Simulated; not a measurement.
## Electronic structure of InSe in real space

Input

```
crystal:
  lattice:
    - [5.5958799624, -1.9901958089, -0.3065999975]
    - [5.5958799624, 1.9901958089, -0.3065999975]
    - [-1.7787110593, 0.0, 5.8425948173]
  atoms:
    - { symbol: In, position: [0.8758951401, 0.8999067711, 0.0533034054] }
    - { symbol: In, position: [0.1000932289, 0.1241048599, 0.9466965946] }
    - { symbol: Se, position: [0.6837848324, 0.6488736946, 0.6952062322] }
    - { symbol: Se, position: [0.3511263054, 0.3162151676, 0.3047937678] }
basis:
  ecutwfc: 420
kpoints:
  mp_grid: { grid: [8, 8, 6] }
hamiltonian:
  xc: pbe
  pseudopotentials: { kind: paw, paw: { folder: soft_1 } }
scf:
  occupations: { method: gaussian, width: 0.05 }
output:
  forces: true
  stress: true
  eigenvalues: true
  write_density: true
  write_potential: true
  elf: true
  volumetric_format: npy
```

Run with:

```sh
dft run input.yaml --threads 2 --pin off --max-ram 4096MiB --backend cpu --events-out ev --progress --plain --runs-dir out
```

Below, planes, directions and counts refer to the conventional cell (a = 11.21 Å, b = 3.98 Å, c = 6.11 Å, α = 90.00°, β = 110.07°, γ = 90.00°).

Space group C2; a point of a scan over the structure, not its minimum; changed on purpose from its base cell (mode 9 frozen in at -0.072 Å, strain +e along z and -e/2 along x and y +0.0700); not relaxed (largest force 0.5 eV/Å); PAW files of the earlier set (soft_1).

Theory: DFT PBE, scalar-relativistic, plane waves, PAW.

In a PAW calculation such maps are meaningful between the atoms, not at the nuclei.

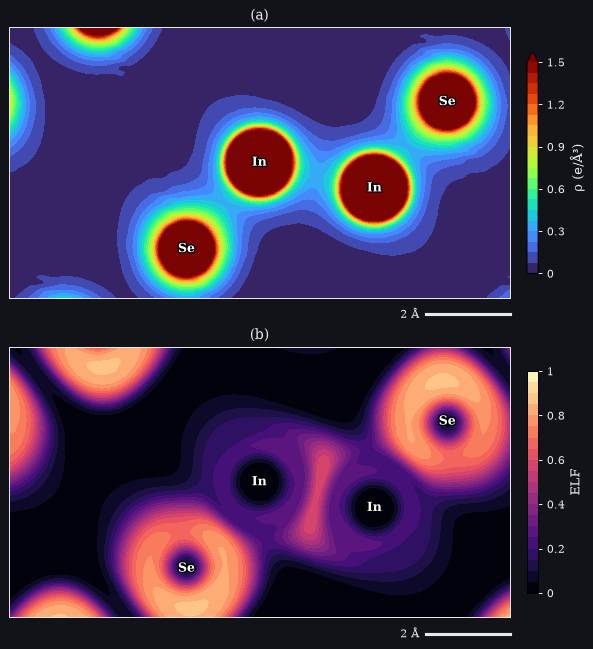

Figure 1. (a) valence pseudo-density; (b) ELF on the (010) plane of the conventional cell.

Read the bonding off the picture.

- The plane passes through In and Se nuclei.
- In–In (2.80 Å): ρ at the midpoint is about 0.33 e/Å³; the ELF reaches about 0.55 near the midpoint.
- In–Se (2.69 Å): the density is about 0.38 e/Å³ at the midpoint; the ELF is about 0.50 at the midpoint.
- The density dies away to nearly zero in the voids.
- The ELF also peaks beside Se, away from the bonds: lone-pair regions.

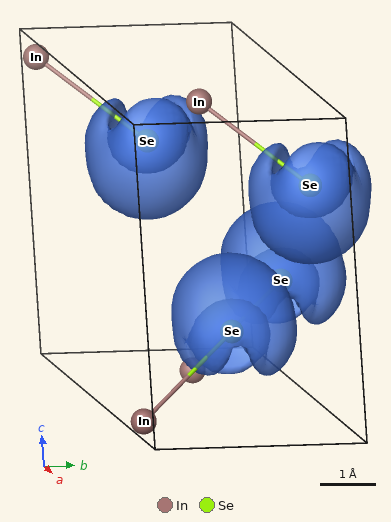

Figure 2. Isosurface of the ELF at 0.75 (blue), seen slightly off an axis. Only the valence region is drawn (cores and ρ < 0.01 e/Å³ removed). Sticks mark near contacts.

Identify the bonds, lone pairs and shells in this picture.

At this value the surface marks out four regions wrapped around Se (the valence shell of each), counted in one cell of 8 atoms. Regions shared between cells count once.


In–Se (2.62 Å): the ELF is about 0.50 at the midpoint.

Does the calculation make it a metal, or give it a gap?

It is gapped, with a Kohn–Sham gap of 1.3 eV at the computed k-points (the band edges may lie off the mesh, which would make the gap smaller).

Run time: the PBE single point behind this (4 atoms in its input) took 55 s (wall time) on 2 threads of Arm Neoverse N1, with a peak memory of 0.61 GiB. The host was shared, so the time is rough. The program was a development build.
